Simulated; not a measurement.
Single-point calculation of CoPdO2 (part 1 of 2)

System: CoPdO2 (slab, 8 atoms in the cell).
Method: DFT PBE+U, scalar-relativistic, plane waves, PAW, Ueff = 3.32 eV on Co d, no spin polarisation.

The structure derives from a Materials Project entry. Figures and captions count atoms from 1; the log counts them from 0 in places.

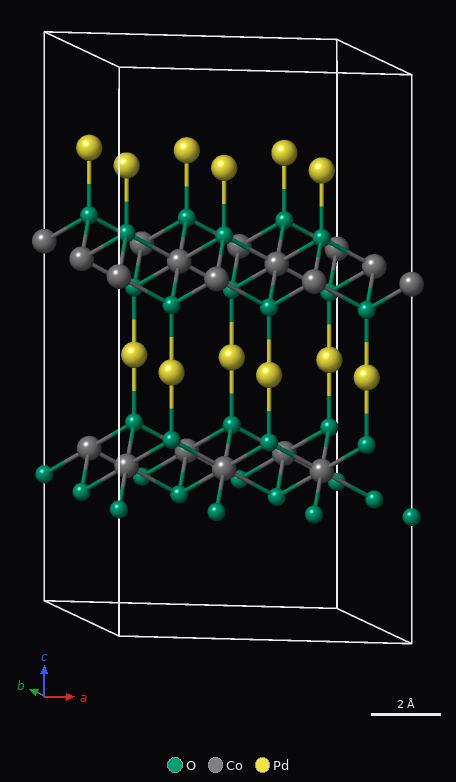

Figure 1. The structure as given in the input (ball-and-stick view of the 3 × 2 repeat of the cell, with the vacuum cut short, seen slightly off an axis).

The input:
```yaml
crystal:
  lattice:
    - [2.8661014887, 0.0, 0.0]
    - [-1.4330507444, 2.4821166991, 0.0]
    - [0.0, 0.0, 24.8863243027]
  atoms:
    - { symbol: O, position: [0.0, 0.0, 0.3013703393] }
    - { symbol: Co, position: [0.3333333333, 0.6666666667, 0.3403351555] }
    - { symbol: O, position: [0.6666666667, 0.3333333333, 0.3792999716] }
    - { symbol: Pd, position: [0.6666666667, 0.3333333333, 0.4597666572] }
    - { symbol: O, position: [0.6666666667, 0.3333333333, 0.5402333428] }
    - { symbol: Co, position: [0.0, 0.0, 0.5791981589] }
    - { symbol: O, position: [0.3333333333, 0.6666666667, 0.6181629751] }
    - { symbol: Pd, position: [0.3333333333, 0.6666666667, 0.6986296607] }
basis:
  ecutwfc: 420
kpoints:
  mp_grid: { grid: [12, 12, 1] }
hamiltonian:
  xc: pbe
  hubbard: { sites: [{ species: Co, l: d, u_eff: 3.32 }] }
scf:
  occupations: { method: gaussian, width: 0.1 }
output:
  forces: true
  stress: true
  eigenvalues: true
  write_density: true
  write_potential: true
  elf: true
  volumetric_format: npy
efield:
  axis: 3
  dipole_correction: true
```

Launch command:
```bash
dft run input.yaml --threads 2 --pin off --max-ram 5120MiB --backend cpu --events-out ev --progress --plain --runs-dir out
```

Log:
```
O: projections on atomic orbitals take those of the free atom [He] 2s2 2p4, of charge +0.00 (hamiltonian.pseudopotentials.projection_atoms); the dataset's partial waves leave at most 1.9e-8 of an orbital's norm unspanned inside its sphere
Co: projections on atomic orbitals take those of the free atom [Ne] 3s2 3p6 3d7 4s2, of charge +0.00 (hamiltonian.pseudopotentials.projection_atoms); the dataset's partial waves leave at most 1.4e-6 of an orbital's norm unspanned inside its sphere
Pd: projections on atomic orbitals take those of the free atom [Ar 3d10] 4s2 4p6 4d10, of charge +0.00 (hamiltonian.pseudopotentials.projection_atoms); the dataset's partial waves leave at most 1.0e-5 of an orbital's norm unspanned inside its sphere
Engine: dft, x86_64-unknown-linux-gnu
Pseudopotentials: kind: paw
Pseudopotential: O, paw, valence charge 6, recommended cutoff 420 eV (normal), O.paw
Pseudopotential: Co, paw, valence charge 17, recommended cutoff 420 eV (normal), Co.paw
Pseudopotential: Pd, paw, valence charge 18, recommended cutoff 420 eV (normal), Pd.paw
Functional definition: PBE
  parameter kappa = 0.804
  parameter beta = 0.06672455060314922
  exchange = pbe_x(kappa = kappa, mu = beta*pi^2/3)
  correlation = pbe_c(beta = beta)
Crystal: 8 atoms, lattice volume = 177.041 Å³
Basis set: ecut = 420 eV, 3467 PW (Γ), exchange–correlation on 40×40×360 points (8 copies of the dense FFT grid, shifted against one another)
Bands: 57, of which v1, the nominal top of the filled ones, is band 47 counted from 1 (46 counted from 0)
Symmetry: 6 space group operations
Space group: P3m1 (ITA 156), of the structure as read, at distance tolerance 5.6e-5 Å
k-points: 19 of 144 (time reversal used)
Non-local potential: O, projectors of the file, l = 0: 2, l = 1: 2, l = 2: 1
Non-local potential: Co, projectors of the file, l = 0: 3, l = 1: 2, l = 2: 3, l = 3: 1
Non-local potential: Pd, projectors of the file, l = 0: 2, l = 1: 2, l = 2: 2, l = 3: 1
PAW form: soft (Blöchl's): semilocal exchange-correlation on the pseudo side does not see the compensation charge
PAW one-centre angular grid: O, 110 points (default); XC on 64 Gauss nodes
PAW one-centre angular grid: Co, 590 points (default); XC on 64 Gauss nodes
PAW one-centre angular grid: Pd, 590 points (default); XC on 64 Gauss nodes
Initial density: superposition of atomic densities (neutral atoms: chi_scale 0, normalization atom)
Initial wavefunctions: pseudopotential atomic-orbital guess
Functional: x = pbe(κ = 0.804, μ = 0.2195149727645171), c = pbe(β = 0.06672455060314922)
SCF iter   1: F=—  HF=-26491.906870 eV  |F-HF|=—  |Δ(HF+E_count)|=         —  Δρ=4.31e-1  dr2=1.11e3  ethr=3.10e-3  p=0.000 e·Å  D=8.75e-6 V/Å  ΔV_dip=-0.00 eV  dr2_dipole=4.30e2  V_vac-E_F(+/−)=4.58/4.58 eV  ⟨swp⟩=7.1  Hψ=4248  notcnv=0  defer=1
efield: sawtooth ramp at fractional position 0.9500 (placed from the atoms, in the widest stretch of the axis that holds none; the zero of the levels goes with the place), width 0.1000; the density the first Hamiltonian is built on has a dipole p = 0.000 e·Å; the dipole correction subtracts the counter field D = 8.75e-6 V/Å, which shifts the + side's vacuum level by -0.00 eV against the − side's; the planar-averaged density in the ramp window peaks in size at 1.9e-5 e/Å³
preconditioner: auto → LDOS  [metal: Δε(μ)=0.037 eV  Ē_g=11.226 eV  σ=0.100 eV  W_gap=0.21  n_scr=18 (ndim 8)  ℏωp=22.0 eV  f_vac=0.496  D(μ)=3.94/eV (n_scr^D=14)  β→1.0]
SCF iter   2: F=—  HF=-28463.651640 eV  |F-HF|=—  |Δ(HF+E_count)|=    1.97e3  Δρ=1.59e0  dr2=3.21e4  ethr=3.10e-3  p=4.150 e·Å  D=4.24e0 V/Å  ΔV_dip=-105.56 eV  dr2_dipole=3.37e4  V_vac-E_F(+/−)=-17.03/88.53 eV  ⟨swp⟩=38.0  Hψ=29484  notcnv=3  defer=146  recentre
SCF iter   3: F=—  HF=-26489.351346 eV  |F-HF|=—  |Δ(HF+E_count)|=    1.97e3  Δρ=5.22e-1  dr2=8.56e2  ethr=3.10e-3  p=0.157 e·Å  D=1.61e-1 V/Å  ΔV_dip=-4.00 eV  dr2_dipole=2.15e1  V_vac-E_F(+/−)=2.03/5.92 eV  ⟨swp⟩=18.6  Hψ=16663  notcnv=0  defer=54
SCF iter   4: F=—  HF=-26491.694862 eV  |F-HF|=—  |Δ(HF+E_count)|=    2.34e0  Δρ=4.76e-1  dr2=1.45e3  ethr=3.10e-3  p=-0.681 e·Å  D=-6.96e-1 V/Å  ΔV_dip=17.32 eV  dr2_dipole=5.51e2  V_vac-E_F(+/−)=27.92/11.13 eV  ⟨swp⟩=13.7  Hψ=6030  notcnv=0  defer=55
SCF iter   5: F=—  HF=-26462.468862 eV  |F-HF|=—  |Δ(HF+E_count)|=    2.92e1  Δρ=2.03e-1  dr2=1.09e2  ethr=3.10e-3  p=-0.091 e·Å  D=-9.28e-2 V/Å  ΔV_dip=2.31 eV  dr2_dipole=3.48e0  V_vac-E_F(+/−)=11.23/9.02 eV  ⟨swp⟩=8.0  Hψ=3822  notcnv=0  defer=36
SCF iter   6: F=—  HF=-26459.261990 eV  |F-HF|=—  |Δ(HF+E_count)|=    3.21e0  Δρ=8.58e-2  dr2=2.11e1  ethr=3.10e-3  p=-0.122 e·Å  D=-1.25e-1 V/Å  ΔV_dip=3.11 eV  dr2_dipole=4.90e0  V_vac-E_F(+/−)=12.20/9.21 eV  ⟨swp⟩=3.7  Hψ=2358  notcnv=0  defer=35
SCF iter   7: F=—  HF=-26459.534689 eV  |F-HF|=—  |Δ(HF+E_count)|=   2.73e-1  Δρ=6.18e-2  dr2=1.85e1  ethr=3.10e-3  p=-0.079 e·Å  D=-8.10e-2 V/Å  ΔV_dip=2.02 eV  dr2_dipole=9.20e0  V_vac-E_F(+/−)=10.46/8.57 eV  ⟨swp⟩=4.3  Hψ=2194  notcnv=0  defer=40
SCF iter   8: F=—  HF=-26459.445043 eV  |F-HF|=—  |Δ(HF+E_count)|=   8.96e-2  Δρ=3.96e-2  dr2=9.43e0  ethr=3.10e-3  p=-0.022 e·Å  D=-2.24e-2 V/Å  ΔV_dip=0.56 eV  dr2_dipole=6.17e0  V_vac-E_F(+/−)=8.65/8.22 eV  ⟨swp⟩=5.1  Hψ=1921  notcnv=0  defer=50
SCF iter   9: F=—  HF=-26459.095960 eV  |F-HF|=—  |Δ(HF+E_count)|=   3.49e-1  Δρ=3.10e-2  dr2=7.80e0  ethr=3.10e-3  p=0.052 e·Å  D=5.29e-2 V/Å  ΔV_dip=-1.32 eV  dr2_dipole=3.66e0  V_vac-E_F(+/−)=7.60/9.00 eV  ⟨swp⟩=3.4  Hψ=1411  notcnv=0  defer=45
SCF iter  10: F=—  HF=-26459.093781 eV  |F-HF|=—  |Δ(HF+E_count)|=   2.18e-3  Δρ=3.01e-2  dr2=2.00e0  ethr=3.10e-3  p=0.091 e·Å  D=9.31e-2 V/Å  ΔV_dip=-2.32 eV  dr2_dipole=1.40e-2  V_vac-E_F(+/−)=6.33/8.71 eV  ⟨swp⟩=3.5  Hψ=1239  notcnv=0  defer=40
SCF iter  11: F=—  HF=-26459.129674 eV  |F-HF|=—  |Δ(HF+E_count)|=   3.59e-2  Δρ=2.36e-2  dr2=5.84e0  ethr=2.13e-3  p=0.127 e·Å  D=1.29e-1 V/Å  ΔV_dip=-3.22 eV  dr2_dipole=2.97e0  V_vac-E_F(+/−)=5.57/8.81 eV  ⟨swp⟩=3.0  Hψ=1417  notcnv=0  defer=40  recentre
SCF iter  12: F=—  HF=-26459.118381 eV  |F-HF|=—  |Δ(HF+E_count)|=   1.13e-2  Δρ=1.58e-2  dr2=5.14e-1  ethr=2.13e-3  p=0.133 e·Å  D=1.36e-1 V/Å  ΔV_dip=-3.38 eV  dr2_dipole=4.63e-5  V_vac-E_F(+/−)=5.10/8.49 eV  ⟨swp⟩=3.1  Hψ=1288  notcnv=0  defer=38
SCF iter  13: F=—  HF=-26459.100069 eV  |F-HF|=—  |Δ(HF+E_count)|=   1.83e-2  Δρ=1.14e-2  dr2=5.05e-1  ethr=5.46e-4  p=0.151 e·Å  D=1.55e-1 V/Å  ΔV_dip=-3.85 eV  dr2_dipole=2.22e-1  V_vac-E_F(+/−)=4.66/8.51 eV  ⟨swp⟩=2.8  Hψ=1600  notcnv=0  defer=40
SCF iter  14: F=—  HF=-26459.087590 eV  |F-HF|=—  |Δ(HF+E_count)|=   1.25e-2  Δρ=9.53e-3  dr2=7.82e-1  ethr=5.37e-4  p=0.153 e·Å  D=1.56e-1 V/Å  ΔV_dip=-3.88 eV  dr2_dipole=5.07e-1  V_vac-E_F(+/−)=4.60/8.49 eV  ⟨swp⟩=2.0  Hψ=1341  notcnv=0  defer=40
SCF iter  15: F=—  HF=-26459.090956 eV  |F-HF|=—  |Δ(HF+E_count)|=   3.37e-3  Δρ=5.07e-3  dr2=1.56e-1  ethr=5.37e-4  p=0.159 e·Å  D=1.63e-1 V/Å  ΔV_dip=-4.05 eV  dr2_dipole=6.80e-2  V_vac-E_F(+/−)=4.48/8.54 eV  ⟨swp⟩=2.0  Hψ=1224  notcnv=0  defer=40
SCF iter  16: F=—  HF=-26459.094759 eV  |F-HF|=—  |Δ(HF+E_count)|=   3.80e-3  Δρ=3.91e-3  dr2=6.78e-2  ethr=1.66e-4  p=0.159 e·Å  D=1.63e-1 V/Å  ΔV_dip=-4.05 eV  dr2_dipole=3.94e-2  V_vac-E_F(+/−)=4.41/8.46 eV  ⟨swp⟩=1.8  Hψ=1162  notcnv=0  defer=40
SCF iter  17: F=—  HF=-26459.096674 eV  |F-HF|=—  |Δ(HF+E_count)|=   1.91e-3  Δρ=2.64e-3  dr2=8.00e-3  ethr=7.22e-5  p=0.159 e·Å  D=1.63e-1 V/Å  ΔV_dip=-4.05 eV  dr2_dipole=1.20e-3  V_vac-E_F(+/−)=4.41/8.46 eV  ⟨swp⟩=1.1  Hψ=1067  notcnv=0  defer=40
SCF iter  18: F=—  HF=-26459.098693 eV  |F-HF|=—  |Δ(HF+E_count)|=   2.02e-3  Δρ=1.93e-3  dr2=7.59e-3  ethr=8.51e-6  p=0.159 e·Å  D=1.63e-1 V/Å  ΔV_dip=-4.06 eV  dr2_dipole=2.73e-3  V_vac-E_F(+/−)=4.39/8.45 eV  ⟨swp⟩=1.9  Hψ=1293  notcnv=0  defer=40
SCF iter  19: F=—  HF=-26459.099783 eV  |F-HF|=—  |Δ(HF+E_count)|=   1.09e-3  Δρ=2.18e-3  dr2=3.08e-2  ethr=8.08e-6  p=0.159 e·Å  D=1.63e-1 V/Å  ΔV_dip=-4.05 eV  dr2_dipole=1.70e-2  V_vac-E_F(+/−)=4.39/8.44 eV  ⟨swp⟩=2.1  Hψ=1352  notcnv=0  defer=40  recentre
SCF iter  20: F=—  HF=-26459.099988 eV  |F-HF|=—  |Δ(HF+E_count)|=   2.05e-4  Δρ=1.12e-3  dr2=3.33e-3  ethr=8.08e-6  p=0.159 e·Å  D=1.62e-1 V/Å  ΔV_dip=-4.04 eV  dr2_dipole=1.46e-3  V_vac-E_F(+/−)=4.40/8.44 eV  ⟨swp⟩=1.2  Hψ=1057  notcnv=0  defer=40
SCF iter  21: F=—  HF=-26459.100354 eV  |F-HF|=—  |Δ(HF+E_count)|=   3.66e-4  Δρ=7.95e-4  dr2=6.58e-4  ethr=3.54e-6  p=0.159 e·Å  D=1.62e-1 V/Å  ΔV_dip=-4.03 eV  dr2_dipole=6.51e-5  V_vac-E_F(+/−)=4.41/8.44 eV  ⟨swp⟩=1.9  Hψ=1100  notcnv=0  defer=40
SCF iter  22: F=—  HF=-26459.100952 eV  |F-HF|=—  |Δ(HF+E_count)|=   5.98e-4  Δρ=7.28e-4  dr2=1.85e-3  ethr=7.00e-7  p=0.158 e·Å  D=1.62e-1 V/Å  ΔV_dip=-4.02 eV  dr2_dipole=9.03e-4  V_vac-E_F(+/−)=4.42/8.44 eV  ⟨swp⟩=2.0  Hψ=1280  notcnv=0  defer=40  recentre
SCF iter  23: F=—  HF=-26459.101129 eV  |F-HF|=—  |Δ(HF+E_count)|=   1.77e-4  Δρ=4.74e-4  dr2=2.16e-4  ethr=7.00e-7  p=0.158 e·Å  D=1.61e-1 V/Å  ΔV_dip=-4.02 eV  dr2_dipole=9.25e-7  V_vac-E_F(+/−)=4.42/8.44 eV  ⟨swp⟩=1.2  Hψ=1060  notcnv=0  defer=40
SCF iter  24: F=—  HF=-26459.101259 eV  |F-HF|=—  |Δ(HF+E_count)|=   1.29e-4  Δρ=4.45e-4  dr2=5.37e-4  ethr=2.30e-7  p=0.158 e·Å  D=1.61e-1 V/Å  ΔV_dip=-4.01 eV  dr2_dipole=2.64e-4  V_vac-E_F(+/−)=4.43/8.44 eV  ⟨swp⟩=2.7  Hψ=1682  notcnv=0  defer=40  recentre
SCF iter  25: F=—  HF=-26459.101265 eV  |F-HF|=—  |Δ(HF+E_count)|=   6.78e-6  Δρ=3.57e-4  dr2=6.27e-4  ethr=2.30e-7  p=0.158 e·Å  D=1.61e-1 V/Å  ΔV_dip=-4.01 eV  dr2_dipole=3.92e-4  V_vac-E_F(+/−)=4.43/8.44 eV  ⟨swp⟩=2.0  Hψ=1350  notcnv=0  defer=40
SCF iter  26: F=—  HF=-26459.101244 eV  |F-HF|=—  |Δ(HF+E_count)|=   2.19e-5  Δρ=2.26e-4  dr2=8.64e-5  ethr=2.30e-7  p=0.157 e·Å  D=1.61e-1 V/Å  ΔV_dip=-4.00 eV  dr2_dipole=3.01e-5  V_vac-E_F(+/−)=4.44/8.44 eV  ⟨swp⟩=1.3  Hψ=1049  notcnv=0  defer=40
SCF iter  27: F=—  HF=-26459.101323 eV  |F-HF|=—  |Δ(HF+E_count)|=   7.98e-5  Δρ=1.98e-4  dr2=6.87e-5  ethr=9.19e-8  p=0.157 e·Å  D=1.61e-1 V/Å  ΔV_dip=-4.00 eV  dr2_dipole=3.26e-5  V_vac-E_F(+/−)=4.44/8.44 eV  ⟨swp⟩=1.4  Hψ=1144  notcnv=0  defer=40
SCF iter  28: F=—  HF=-26459.101359 eV  |F-HF|=—  |Δ(HF+E_count)|=   3.54e-5  Δρ=1.53e-4  dr2=7.99e-5  ethr=7.31e-8  p=0.157 e·Å  D=1.61e-1 V/Å  ΔV_dip=-4.00 eV  dr2_dipole=2.42e-5  V_vac-E_F(+/−)=4.44/8.44 eV  ⟨swp⟩=1.8  Hψ=1158  notcnv=0  defer=40
SCF iter  29: F=—  HF=-26459.101375 eV  |F-HF|=—  |Δ(HF+E_count)|=   1.60e-5  Δρ=1.29e-4  dr2=6.43e-5  ethr=7.31e-8  p=0.157 e·Å  D=1.61e-1 V/Å  ΔV_dip=-4.01 eV  dr2_dipole=2.54e-5  V_vac-E_F(+/−)=4.43/8.44 eV  ⟨swp⟩=1.3  Hψ=1061  notcnv=0  defer=40
SCF iter  30: F=—  HF=-26459.101380 eV  |F-HF|=—  |Δ(HF+E_count)|=   5.09e-6  Δρ=7.26e-5  dr2=4.33e-6  ethr=6.84e-8  p=0.157 e·Å  D=1.61e-1 V/Å  ΔV_dip=-4.01 eV  dr2_dipole=4.72e-8  V_vac-E_F(+/−)=4.43/8.44 eV  ⟨swp⟩=1.5  Hψ=1072  notcnv=0  defer=40
SCF iter  31: F=—  HF=-26459.101387 eV  |F-HF|=—  |Δ(HF+E_count)|=   7.17e-6  Δρ=7.52e-5  dr2=2.49e-5  ethr=4.60e-9  p=0.158 e·Å  D=1.61e-1 V/Å  ΔV_dip=-4.01 eV  dr2_dipole=1.22e-5  V_vac-E_F(+/−)=4.43/8.44 eV  ⟨swp⟩=2.1  Hψ=1576  notcnv=0  defer=40
SCF iter  32: F=—  HF=-26459.101392 eV  |F-HF|=—  |Δ(HF+E_count)|=   5.05e-6  Δρ=4.21e-5  dr2=3.85e-6  ethr=4.60e-9  p=0.158 e·Å  D=1.61e-1 V/Å  ΔV_dip=-4.01 eV  dr2_dipole=1.05e-6  V_vac-E_F(+/−)=4.43/8.44 eV  ⟨swp⟩=1.7  Hψ=1085  notcnv=0  defer=40
SCF iter  33: F=—  HF=-26459.101394 eV  |F-HF|=—  |Δ(HF+E_count)|=   2.30e-6  Δρ=2.47e-5  dr2=3.28e-6  ethr=4.09e-9  p=0.158 e·Å  D=1.61e-1 V/Å  ΔV_dip=-4.01 eV  dr2_dipole=2.09e-6  V_vac-E_F(+/−)=4.43/8.44 eV  ⟨swp⟩=1.8  Hψ=1121  notcnv=0  defer=40
SCF iter  34: F=—  HF=-26459.101396 eV  |F-HF|=—  |Δ(HF+E_count)|=   1.37e-6  Δρ=1.86e-5  dr2=1.31e-6  ethr=3.48e-9  p=0.158 e·Å  D=1.61e-1 V/Å  ΔV_dip=-4.01 eV  dr2_dipole=6.88e-7  V_vac-E_F(+/−)=4.43/8.44 eV  ⟨swp⟩=1.3  Hψ=1066  notcnv=0  defer=40
SCF iter  35: F=—  HF=-26459.101396 eV  |F-HF|=—  |Δ(HF+E_count)|=   4.46e-7  Δρ=2.47e-5  dr2=2.03e-6  ethr=1.40e-9  p=0.158 e·Å  D=1.61e-1 V/Å  ΔV_dip=-4.01 eV  dr2_dipole=8.15e-7  V_vac-E_F(+/−)=4.43/8.44 eV  ⟨swp⟩=2.1  Hψ=1307  notcnv=0  defer=40
SCF iter  36: F=—  HF=-26459.101396 eV  |F-HF|=—  |Δ(HF+E_count)|=   2.79e-7  Δρ=1.09e-5  dr2=1.97e-7  ethr=1.40e-9  p=0.158 e·Å  D=1.61e-1 V/Å  ΔV_dip=-4.01 eV  dr2_dipole=4.59e-8  V_vac-E_F(+/−)=4.43/8.44 eV  ⟨swp⟩=1.2  Hψ=1054  notcnv=0  defer=40
SCF iter  37: F=—  HF=-26459.101397 eV  |F-HF|=—  |Δ(HF+E_count)|=   2.55e-7  Δρ=5.61e-6  dr2=1.39e-7  ethr=2.09e-10  p=0.158 e·Å  D=1.61e-1 V/Å  ΔV_dip=-4.01 eV  dr2_dipole=7.21e-8  V_vac-E_F(+/−)=4.43/8.44 eV  ⟨swp⟩=2.2  Hψ=1466  notcnv=0  defer=40
SCF iter  38: F=-26459.101397 eV  HF=-26459.101397 eV  |F-HF|=6.30e-8  |Δ(HF+E_count)|=   9.95e-8  Δρ=3.89e-6  dr2=5.39e-8  ethr=1.06e-10  p=0.158 e·Å  D=1.61e-1 V/Å  ΔV_dip=-4.01 eV  dr2_dipole=2.18e-8  V_vac-E_F(+/−)=4.43/8.44 eV  ⟨swp⟩=29.9  Hψ=10996  notcnv=0
SCF 1 converged in 38 iterations: F = -26459.101397 eV  dr2 = 5.39e-8
  greatest PAW one-centre occupation: 1.000 electrons in one spin orbital (limit 2), on the Co atom at site 1 (counted from 0), in its partial waves of l = 0
```

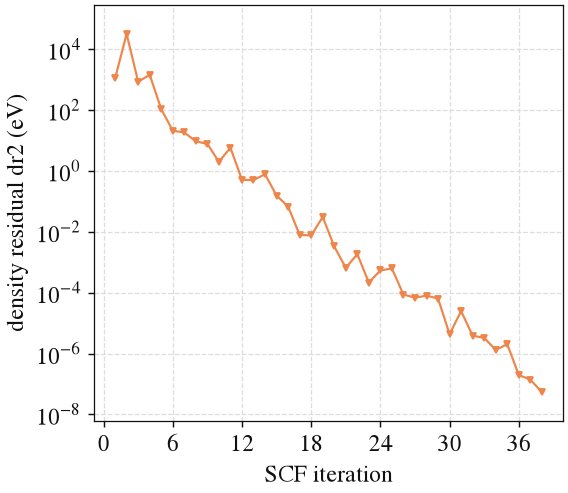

Figure 2. Convergence of the self-consistent field: density residual dr2 against the SCF iteration. The residual falls unevenly and jumps up by a factor of two or more 6 times on the way down.

A run of the PBE+U single point behind this (8 atoms in its input) took 45 s of wall time on 2 threads of Arm Neoverse V2, with a peak memory of 0.57 GiB. The host was shared, and the program was a development build.
